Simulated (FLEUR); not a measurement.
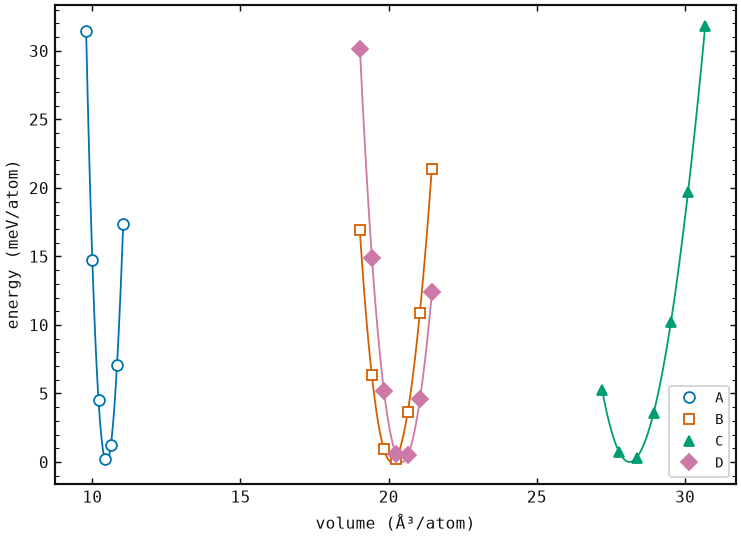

Plotted: energy against volume, with one curve for each compound, for AlN, AlP, CdSe and GaP (all in space group F-43m (No. 216)). The labels are replaced by letters.

Computed with FLEUR MaX-R8.1 (later development tree): all-electron LAPW DFT, no spin polarisation; energies at scaled volumes of the given cell, shape and fractions fixed, counted from the fit's minimum, third-order Birch-Murnaghan fit. Level: PBEsol.

```csv
setting,value
occupations,Fermi–Dirac
smearing width,0.05 eV
potentials,all electron
```

**Which letter stands for which compound?**

A: AlN; B: GaP; C: CdSe; D: AlP.
